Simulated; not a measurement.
**Geometry relaxation of TlIn$_{23}$P$_{24}$ (part 3 of 3)**

The same run, continued: TlIn$_{23}$P$_{24}$ (defect cell, 48 atoms in the cell); DFT PBE, scalar-relativistic, plane waves, PAW, no spin polarisation; cutoff 420 eV, 2×2×2 k-mesh, Gaussian smearing of 0.01 eV. The structure derives from a Materials Project entry. It belongs to a series of runs on one base structure; here: Tl on a In site (b), charge +0, atoms relaxed at the host's cell.

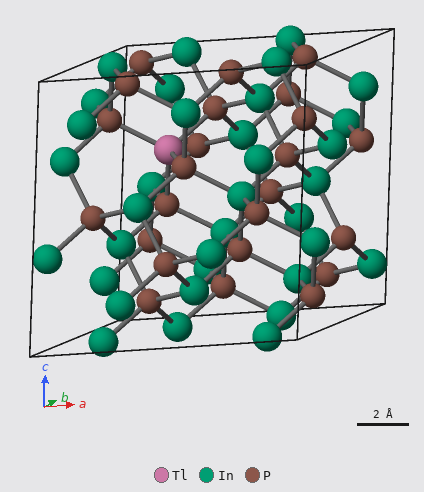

Fig. 1: The geometry at step 3 of the log (ball-and-stick view of the cell of the calculation, seen slightly off an axis).

## Trajectory as extended XYZ (Å, eV, eV/Å), 4 frames, from step=1 to step=4
```
48
Lattice="4.2063 7.2855 6.9051 -8.4126 0.0000 6.9051 4.2063 -7.2855 6.9051" Properties=species:S:1:pos:R:3:forces:R:3 step=1 energy=-158341.28750
Tl    0.0000   -2.4285   10.3587    0.0000   0.0000   0.0192
In   -4.2063    4.8570   10.3587    0.0000   0.0000   0.0000
In   -2.1031    1.2142   10.3587   -0.0007   0.0003  -0.0016
In    4.2063   -2.4285   10.3587    0.0006   0.0004  -0.0016
In    2.1031    1.2142    3.4537    0.0002   0.0005   0.0000
In    2.1031    1.2142   10.3587    0.0001   0.0000  -0.0013
In   -2.1031   -6.0712   10.3587    0.0001  -0.0008  -0.0016
In    0.0000    4.8570   10.3587   -0.0006  -0.0001   0.0000
In   -4.2063   -2.4285   10.3587    0.0000   0.0001  -0.0013
In    6.3094    1.2142   10.3587    0.0004  -0.0005   0.0000
In   -2.1031    1.2142    3.4537    0.0000  -0.0001  -0.0013
In    0.0000   -2.4285    3.4537    0.0000   0.0000  -0.0010
In   -2.1031   -1.2142    6.9062   -0.0021   0.0005  -0.0038
In   -2.1031   -1.2142   13.8113    0.0012  -0.0009   0.0013
In   -4.2063    2.4285    6.9062    0.0002   0.0015   0.0013
In    2.1031   -1.2142    6.9062    0.0015   0.0016  -0.0038
In    4.2063   -4.8570    6.9062    0.0005   0.0002  -0.0016
In    0.0000    2.4285    6.9062   -0.0004   0.0003  -0.0016
In    0.0000    2.4285   13.8113   -0.0001  -0.0005  -0.0016
In    2.1031   -1.2142   13.8113   -0.0014  -0.0006   0.0013
In   -6.3094   -1.2142    6.9062    0.0002  -0.0005  -0.0015
In    4.2063    2.4285    6.9062   -0.0006   0.0001  -0.0015
In    0.0000   -4.8570    6.9062    0.0006  -0.0021  -0.0038
In    2.1031    6.0712    6.9062    0.0004   0.0004  -0.0015
P     0.0000   -2.4285   12.9458    0.0000   0.0000   0.3796
P    -4.2063    4.8570   12.9458    0.0000   0.0000   0.0008
P    -2.1031    1.2142   12.9458    0.0017  -0.0015   0.0000
P     4.2063   -2.4285   12.9458   -0.0021  -0.0007   0.0000
P     2.1031    1.2142    6.0408    0.0000   0.0015   0.0000
P     2.1031    1.2142   12.9458   -0.0030  -0.0025  -0.0014
P    -2.1031   -6.0712   12.9458    0.0005   0.0022   0.0000
P     0.0000    4.8570   12.9458   -0.0013  -0.0008   0.0000
P    -4.2063   -2.4285   12.9458    0.0036  -0.0013  -0.0014
P     6.3094    1.2142   12.9458    0.0013  -0.0007   0.0000
P    -2.1031    1.2142    6.0408   -0.0007   0.0038  -0.0014
P     0.0000   -2.4285    6.0408    0.0000   0.0000   0.0057
P    -2.1031   -1.2142    9.4933   -0.3135   0.1814  -0.1274
P    -2.1031   -1.2142   16.3983    0.0021   0.0026   0.0014
P    -4.2063    2.4285    9.4933   -0.0033   0.0005   0.0014
P     2.1031   -1.2142    9.4933    0.3139   0.1808  -0.1274
P     4.2063   -4.8570    9.4933   -0.0030   0.0014   0.0015
P     0.0000    2.4285    9.4933    0.0003  -0.0033   0.0015
P     0.0000    2.4285   16.3983    0.0027   0.0019   0.0015
P     2.1031   -1.2142   16.3983    0.0012  -0.0031   0.0014
P    -6.3094   -1.2142    9.4933   -0.0022   0.0029  -0.0004
P     4.2063    2.4285    9.4933    0.0036   0.0005  -0.0004
P     0.0000   -4.8570    9.4933   -0.0004  -0.3622  -0.1274
P     2.1031    6.0712    9.4933   -0.0014  -0.0033  -0.0004
48
Lattice="4.2063 7.2855 6.9051 -8.4126 0.0000 6.9051 4.2063 -7.2855 6.9051" Properties=species:S:1:pos:R:3:forces:R:3 step=2 energy=-158341.31559
Tl    0.0000   -2.4285   10.3612    0.0000   0.0000   0.0056
In   -4.2063    4.8570   10.3660    0.0000   0.0000  -0.0332
In   -2.1099    1.2303   10.3619    0.0022  -0.0278   0.0008
In    4.2236   -2.4307   10.3619   -0.0252   0.0120   0.0008
In    2.0978    1.2154    3.4545    0.0123   0.0027   0.0010
In    2.1120    1.2310   10.3568   -0.0119  -0.0319   0.0002
In   -2.1137   -6.0851   10.3619    0.0230   0.0158   0.0008
In    0.0016    4.8518   10.3595   -0.0085   0.0093   0.0010
In   -4.2252   -2.4292   10.3568    0.0336   0.0056   0.0002
In    6.3131    1.2183   10.3595   -0.0038  -0.0120   0.0010
In   -2.0931    1.1982    3.4518   -0.0217   0.0263   0.0002
In    0.0000   -2.4285    3.4537    0.0000   0.0000  -0.0182
In   -2.1102   -1.2123    6.8879    0.0086  -0.0017   0.0220
In   -2.1132   -1.2066   13.8257    0.0117  -0.0074  -0.0158
In   -4.2079    2.4159    6.9206    0.0006   0.0138  -0.0158
In    2.1083   -1.2091    6.8879   -0.0057  -0.0066   0.0220
In    4.2080   -4.8564    6.9055   -0.0030   0.0042   0.0077
In   -0.0014    2.4297    6.9055   -0.0022  -0.0047   0.0077
In   -0.0004    2.4267   13.8106    0.0052   0.0005   0.0077
In    2.1148   -1.2093   13.8257   -0.0123  -0.0064  -0.0158
In   -6.3107   -1.2153    6.9052   -0.0013   0.0022   0.0009
In    4.2060    2.4301    6.9052    0.0025   0.0000   0.0009
In    0.0019   -4.8640    6.8879   -0.0029   0.0083   0.0220
In    2.1047    6.0707    6.9052   -0.0013  -0.0022   0.0009
P     0.0000   -2.4285   13.0186    0.0000   0.0000  -0.1623
P    -4.2063    4.8570   12.9491    0.0000   0.0000  -0.0056
P    -2.1049    1.2165   12.9479    0.0066  -0.0104  -0.0058
P     4.2090   -2.4281   12.9479   -0.0123  -0.0005  -0.0058
P     2.1025    1.2213    6.0382   -0.0067  -0.0055  -0.0094
P     2.1007    1.2122   12.9425   -0.0066  -0.0011  -0.0187
P    -2.1042   -6.0738   12.9479    0.0057   0.0109  -0.0058
P    -0.0057    4.8529   12.9433    0.0081  -0.0030  -0.0094
P    -4.2033   -2.4295   12.9425    0.0043  -0.0051  -0.0187
P     6.3158    1.2113   12.9433   -0.0014   0.0085  -0.0094
P    -2.1037    1.2174    6.0375    0.0023   0.0063  -0.0187
P     0.0000   -2.4285    6.0386    0.0000   0.0000   0.0258
P    -2.1594   -1.1812    9.4688    0.1111  -0.0636   0.0481
P    -2.0955   -1.2086   16.4069   -0.0005   0.0006   0.0149
P    -4.2149    2.4323    9.5019   -0.0003  -0.0007   0.0149
P     2.1599   -1.1821    9.4688   -0.1106  -0.0645   0.0481
P     4.2057   -4.8567    9.4919   -0.0061   0.0062   0.0007
P     0.0000    2.4279    9.4919   -0.0024  -0.0084   0.0007
P     0.0005    2.4288   16.3969    0.0084   0.0022   0.0007
P     2.1042   -1.2236   16.4069    0.0008   0.0001   0.0149
P    -6.3185   -1.2090    9.4898   -0.0158  -0.0086   0.0160
P     4.2154    2.4337    9.4898    0.0005   0.0180   0.0160
P    -0.0005   -4.9222    9.4688   -0.0005   0.1280   0.0481
P     2.1031    6.0608    9.4898    0.0154  -0.0094   0.0160
48
Lattice="4.2063 7.2855 6.9051 -8.4126 0.0000 6.9051 4.2063 -7.2855 6.9051" Properties=species:S:1:pos:R:3:forces:R:3 step=3 energy=-158341.32362
Tl    0.0000   -2.4285   10.3597    0.0000   0.0000   0.0009
In   -4.2063    4.8570   10.3580    0.0000   0.0000   0.0025
In   -2.1076    1.2214   10.3620   -0.0001   0.0054   0.0051
In    4.2147   -2.4282   10.3620    0.0047  -0.0026   0.0051
In    2.1002    1.2153    3.4541   -0.0014  -0.0008  -0.0006
In    2.1073    1.2221   10.3560    0.0013   0.0061  -0.0020
In   -2.1071   -6.0787   10.3620   -0.0046  -0.0028   0.0051
In    0.0005    4.8539   10.3592    0.0014  -0.0008  -0.0006
In   -4.2151   -2.4288   10.3560   -0.0060  -0.0019  -0.0020
In    6.3118    1.2162   10.3592    0.0000   0.0016  -0.0006
In   -2.0985    1.2067    3.4509    0.0046  -0.0042  -0.0020
In    0.0000   -2.4285    3.4565    0.0000   0.0000   0.0018
In   -2.1073   -1.2109    6.8952   -0.0022   0.0020  -0.0080
In   -2.1087   -1.2113   13.8196   -0.0060   0.0025   0.0039
In   -4.2061    2.4222    6.9146    0.0008  -0.0064   0.0039
In    2.1081   -1.2124    6.8952    0.0029   0.0009  -0.0080
In    4.2067   -4.8559    6.9069   -0.0015  -0.0012   0.0007
In   -0.0011    2.4283    6.9069    0.0018  -0.0007   0.0007
In    0.0007    2.4276   13.8119   -0.0003   0.0019   0.0007
In    2.1085   -1.2109   13.8196    0.0052   0.0039   0.0039
In   -6.3104   -1.2140    6.9061   -0.0036  -0.0023   0.0004
In    4.2069    2.4293    6.9061   -0.0002   0.0043   0.0004
In   -0.0009   -4.8623    6.8952   -0.0006  -0.0030  -0.0080
In    2.1035    6.0703    6.9061    0.0038  -0.0020   0.0004
P     0.0000   -2.4285   12.9926    0.0000   0.0000   0.0050
P    -4.2063    4.8570   12.9446    0.0000   0.0000   0.0034
P    -2.1026    1.2137   12.9478   -0.0026   0.0017   0.0013
P     4.2055   -2.4287   12.9478    0.0028   0.0014   0.0013
P     2.1026    1.2176    6.0389    0.0000   0.0015   0.0028
P     2.0998    1.2122   12.9406    0.0033  -0.0002   0.0037
P    -2.1029   -6.0705   12.9478   -0.0002  -0.0031   0.0013
P    -0.0026    4.8548   12.9439   -0.0013  -0.0008   0.0028
P    -4.2028   -2.4303   12.9406   -0.0015   0.0030   0.0037
P     6.3126    1.2131   12.9439    0.0013  -0.0007   0.0028
P    -2.1033    1.2181    6.0356   -0.0018  -0.0028   0.0037
P     0.0000   -2.4285    6.0443    0.0000   0.0000  -0.0025
P    -2.1409   -1.1916    9.4758   -0.0030   0.0021  -0.0005
P    -2.0999   -1.2108   16.4043    0.0017  -0.0009  -0.0031
P    -4.2109    2.4296    9.4993   -0.0001   0.0019  -0.0031
P     2.1416   -1.1929    9.4758    0.0033   0.0015  -0.0005
P     4.2052   -4.8548    9.4935    0.0012  -0.0014  -0.0037
P    -0.0014    2.4264    9.4935    0.0006   0.0017  -0.0037
P     0.0025    2.4283   16.3985   -0.0018  -0.0003  -0.0037
P     2.1045   -1.2188   16.4043   -0.0016  -0.0010  -0.0031
P    -6.3160   -1.2120    9.4934    0.0007   0.0011  -0.0036
P     4.2115    2.4331    9.4934    0.0006  -0.0011  -0.0036
P    -0.0008   -4.9010    9.4758   -0.0004  -0.0037  -0.0005
P     2.1045    6.0644    9.4934   -0.0013   0.0001  -0.0036
48
Lattice="4.2063 7.2855 6.9051 -8.4126 0.0000 6.9051 4.2063 -7.2855 6.9051" Properties=species:S:1:pos:R:3:forces:R:3 step=4 energy=-158341.32362
Tl    0.0000   -2.4285   10.3597    0.0000   0.0000   0.0009
In   -4.2063    4.8570   10.3580    0.0000   0.0000   0.0025
In   -2.1076    1.2214   10.3620   -0.0001   0.0053   0.0051
In    4.2147   -2.4282   10.3620    0.0046  -0.0026   0.0051
In    2.1002    1.2153    3.4541   -0.0014  -0.0008  -0.0005
In    2.1073    1.2221   10.3560    0.0013   0.0061  -0.0020
In   -2.1071   -6.0787   10.3620   -0.0046  -0.0027   0.0051
In    0.0005    4.8539   10.3592    0.0014  -0.0008  -0.0005
In   -4.2151   -2.4288   10.3560   -0.0059  -0.0019  -0.0020
In    6.3118    1.2162   10.3592    0.0000   0.0016  -0.0005
In   -2.0985    1.2067    3.4509    0.0046  -0.0042  -0.0020
In    0.0000   -2.4285    3.4565    0.0000   0.0000   0.0018
In   -2.1073   -1.2109    6.8952   -0.0022   0.0021  -0.0080
In   -2.1087   -1.2113   13.8196   -0.0059   0.0025   0.0038
In   -4.2061    2.4222    6.9146    0.0008  -0.0064   0.0038
In    2.1081   -1.2124    6.8952    0.0029   0.0009  -0.0080
In    4.2067   -4.8559    6.9069   -0.0015  -0.0012   0.0006
In   -0.0011    2.4283    6.9069    0.0018  -0.0007   0.0006
In    0.0007    2.4276   13.8119   -0.0003   0.0019   0.0006
In    2.1085   -1.2109   13.8196    0.0051   0.0039   0.0038
In   -6.3104   -1.2140    6.9061   -0.0036  -0.0023   0.0004
In    4.2069    2.4293    6.9061   -0.0002   0.0043   0.0004
In   -0.0009   -4.8623    6.8952   -0.0007  -0.0030  -0.0080
In    2.1035    6.0703    6.9061    0.0038  -0.0020   0.0004
P     0.0000   -2.4285   12.9926    0.0000   0.0000   0.0050
P    -4.2063    4.8570   12.9446    0.0000   0.0000   0.0034
P    -2.1026    1.2137   12.9478   -0.0026   0.0017   0.0013
P     4.2055   -2.4287   12.9478    0.0028   0.0014   0.0013
P     2.1026    1.2176    6.0389    0.0000   0.0015   0.0028
P     2.0998    1.2122   12.9406    0.0033  -0.0002   0.0037
P    -2.1029   -6.0705   12.9478   -0.0002  -0.0031   0.0013
P    -0.0026    4.8548   12.9439   -0.0013  -0.0008   0.0028
P    -4.2028   -2.4303   12.9406   -0.0015   0.0030   0.0037
P     6.3126    1.2131   12.9439    0.0013  -0.0007   0.0028
P    -2.1033    1.2181    6.0356   -0.0018  -0.0028   0.0037
P     0.0000   -2.4285    6.0443    0.0000   0.0000  -0.0025
P    -2.1409   -1.1916    9.4758   -0.0030   0.0021  -0.0005
P    -2.0999   -1.2108   16.4043    0.0017  -0.0009  -0.0031
P    -4.2109    2.4296    9.4993   -0.0001   0.0019  -0.0031
P     2.1416   -1.1929    9.4758    0.0033   0.0015  -0.0005
P     4.2052   -4.8548    9.4935    0.0012  -0.0014  -0.0037
P    -0.0014    2.4264    9.4935    0.0006   0.0017  -0.0037
P     0.0025    2.4283   16.3985   -0.0018  -0.0003  -0.0037
P     2.1045   -1.2188   16.4043   -0.0016  -0.0010  -0.0031
P    -6.3160   -1.2120    9.4934    0.0007   0.0011  -0.0037
P     4.2115    2.4331    9.4934    0.0006  -0.0011  -0.0037
P    -0.0008   -4.9010    9.4758   -0.0004  -0.0036  -0.0005
P     2.1045    6.0644    9.4934   -0.0013   0.0001  -0.0037
```

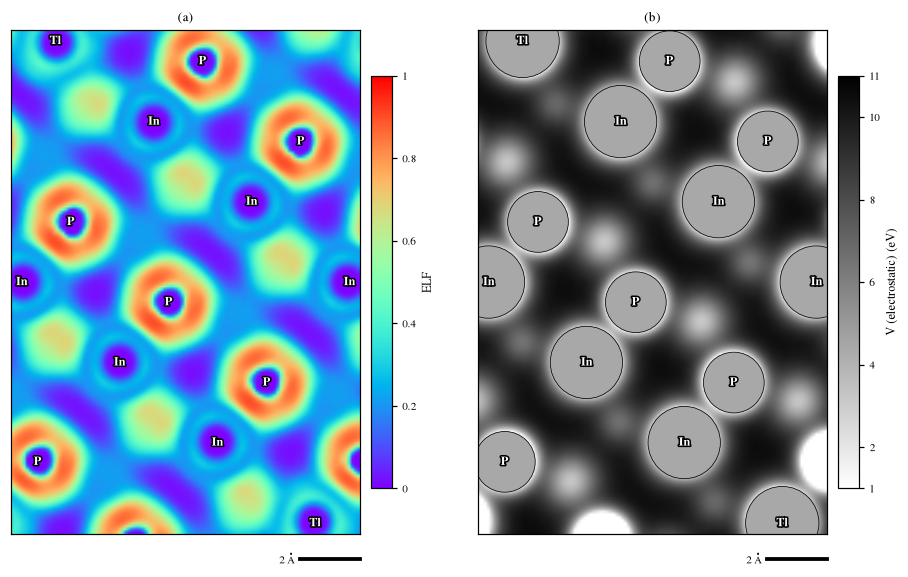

Fig. 2: (a) electron localisation function; (b) electrostatic potential energy of an electron on the (011̄) plane of the calculation cell. Grey discs, where drawn, cover atomic cores. Atoms in the plane: Tl, In and P. In–P (2.59 Å): the ELF is about 0.55 at the midpoint. Outside the cores the potential energy rises away from the atoms and is highest about 2.4 Å from the nearest atoms; outside the discs it spans about 9 eV, and its zero is arbitrary. The fields are those of the smooth PAW valence density.

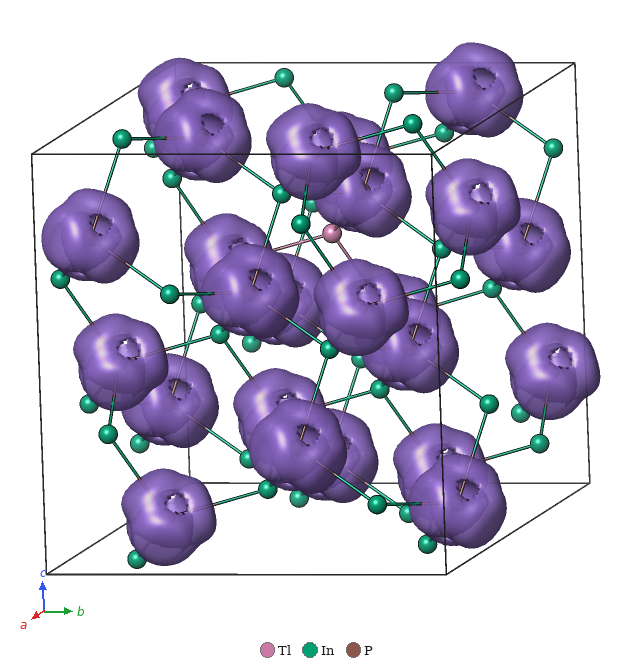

Fig. 3: Isosurface of the ELF at 0.75 (purple), seen slightly off an axis. Only the valence region is drawn (cores and ρ < 0.01 e/Å³ removed). Sticks mark near contacts. The outline is the calculation cell. Along the contacts the grid gives the following. In–P (2.57 Å): the ELF is about 0.55 at the midpoint. Tl–P (2.63 Å): the ELF is about 0.45 at the midpoint.

The run was set up as follows.

## The input
```yaml
crystal:
  lattice:
    - [4.2062756458, 7.285483129, 6.90505005]
    - [-8.4125512914, 1.0e-10, 6.90505005]
    - [4.2062756457, -7.285483129, 6.90505005]
  atoms:
    - { symbol: Tl, position: [0.3333894798, 0.5000561465, 0.6667228132] }
    - { symbol: In, position: [0.6667228132, 0.8333894798, 5.61465e-05] }
    - { symbol: In, position: [0.5000561465, 0.6667228132, 0.3333894798] }
    - { symbol: In, position: [0.5000561465, 0.1667228132, 0.8333894798] }
    - { symbol: In, position: [0.3333894798, 5.61465e-05, 0.1667228132] }
    - { symbol: In, position: [0.6667228132, 0.3333894798, 0.5000561465] }
    - { symbol: In, position: [5.61465e-05, 0.6667228132, 0.8333894798] }
    - { symbol: In, position: [0.8333894798, 0.5000561465, 0.1667228132] }
    - { symbol: In, position: [0.1667228132, 0.8333894798, 0.5000561465] }
    - { symbol: In, position: [0.8333894798, 5.61465e-05, 0.6667228132] }
    - { symbol: In, position: [0.1667228132, 0.3333894798, 5.61465e-05] }
    - { symbol: In, position: [5.61465e-05, 0.1667228132, 0.3333894798] }
    - { symbol: In, position: [0.1667228132, 0.5000561465, 0.3333894798] }
    - { symbol: In, position: [0.5000561465, 0.8333894798, 0.6667228132] }
    - { symbol: In, position: [0.3333894798, 0.6667228132, 5.61465e-05] }
    - { symbol: In, position: [0.3333894798, 0.1667228132, 0.5000561465] }
    - { symbol: In, position: [0.1667228132, 5.61465e-05, 0.8333894798] }
    - { symbol: In, position: [0.5000561465, 0.3333894798, 0.1667228132] }
    - { symbol: In, position: [0.8333894798, 0.6667228132, 0.5000561465] }
    - { symbol: In, position: [0.6667228132, 0.5000561465, 0.8333894798] }
    - { symbol: In, position: [5.61465e-05, 0.8333894798, 0.1667228132] }
    - { symbol: In, position: [0.6667228132, 5.61465e-05, 0.3333894798] }
    - { symbol: In, position: [5.61465e-05, 0.3333894798, 0.6667228132] }
    - { symbol: In, position: [0.8333894798, 0.1667228132, 5.61465e-05] }
    - { symbol: P, position: [0.4582775202, 0.6249441868, 0.7916108535] }
    - { symbol: P, position: [0.7916108535, 0.9582775202, 0.1249441868] }
    - { symbol: P, position: [0.6249441868, 0.7916108535, 0.4582775202] }
    - { symbol: P, position: [0.6249441868, 0.2916108535, 0.9582775202] }
    - { symbol: P, position: [0.4582775202, 0.1249441868, 0.2916108535] }
    - { symbol: P, position: [0.7916108535, 0.4582775202, 0.6249441868] }
    - { symbol: P, position: [0.1249441868, 0.7916108535, 0.9582775202] }
    - { symbol: P, position: [0.9582775202, 0.6249441868, 0.2916108535] }
    - { symbol: P, position: [0.2916108535, 0.9582775202, 0.6249441868] }
    - { symbol: P, position: [0.9582775202, 0.1249441868, 0.7916108535] }
    - { symbol: P, position: [0.2916108535, 0.4582775202, 0.1249441868] }
    - { symbol: P, position: [0.1249441868, 0.2916108535, 0.4582775202] }
    - { symbol: P, position: [0.2916108535, 0.6249441868, 0.4582775202] }
    - { symbol: P, position: [0.6249441868, 0.9582775202, 0.7916108535] }
    - { symbol: P, position: [0.4582775202, 0.7916108535, 0.1249441868] }
    - { symbol: P, position: [0.4582775202, 0.2916108535, 0.6249441868] }
    - { symbol: P, position: [0.2916108535, 0.1249441868, 0.9582775202] }
    - { symbol: P, position: [0.6249441868, 0.4582775202, 0.2916108535] }
    - { symbol: P, position: [0.9582775202, 0.7916108535, 0.6249441868] }
    - { symbol: P, position: [0.7916108535, 0.6249441868, 0.9582775202] }
    - { symbol: P, position: [0.1249441868, 0.9582775202, 0.2916108535] }
    - { symbol: P, position: [0.7916108535, 0.1249441868, 0.4582775202] }
    - { symbol: P, position: [0.1249441868, 0.4582775202, 0.7916108535] }
    - { symbol: P, position: [0.9582775202, 0.2916108535, 0.1249441868] }
  host:
    lattice:
      - [4.2062756457, 0.0, 0.0]
      - [-2.1031378228, 3.6427415645, 0.0]
      - [0.0, 0.0, 6.90505005]
    atoms:
      - { symbol: In, position: [0.6666666667, 0.3333333333, 0.5001684395] }
      - { symbol: In, position: [0.3333333333, 0.6666666667, 0.0001684395] }
      - { symbol: P, position: [0.6666666667, 0.3333333333, 0.8748325605] }
      - { symbol: P, position: [0.3333333333, 0.6666666667, 0.3748325605] }
basis:
  ecutwfc: 420
  xc_grid: 2
kpoints:
  mp_grid: { grid: [2, 2, 2], shift: [0.5, 0.5, 0.5] }
hamiltonian:
  xc: pbe
scf:
  occupations: { method: gaussian, width: 0.01 }
output:
  forces: true
  stress: false
  eigenvalues: true
  charged_corrections:
    defect_position: [0.33338948, 0.50005615, 0.66672281]
    epsilon: [[13.8953, 0.0, 0.0], [0.0, 13.8953, 0.0], [0.0, 0.0, 14.9075]]
  write_density: true
  write_potential: true
  elf: true
  volumetric_format: npy
relax:
  adjacent_minimum: "off"
  f_tol: 0.025
  max_steps: 45
```

Run as:
```bash
dft run input.yaml --threads 4 --pin off --max-ram 6144MiB --backend cpu --events-out ev --progress --plain --runs-dir out
```

## Key numbers

- outcome: converged
- electrons treated: 432
- free energy: −158341.3236 eV
- Fermi energy: 6.997 eV
- gap on the k-point mesh: 1.40 eV
- final volume: 1269.62 Å³
- largest force (length of the vector) at the end: 0.009 eV/Å
- hardware: 4 threads of Arm Neoverse V2, 24 GiB of memory available, shared host
- wall time: 2.2 min (CPU time 8.6 min)
- peak memory: 3.2 GiB

Spin–orbit coupling is left out, which matters for Tl.
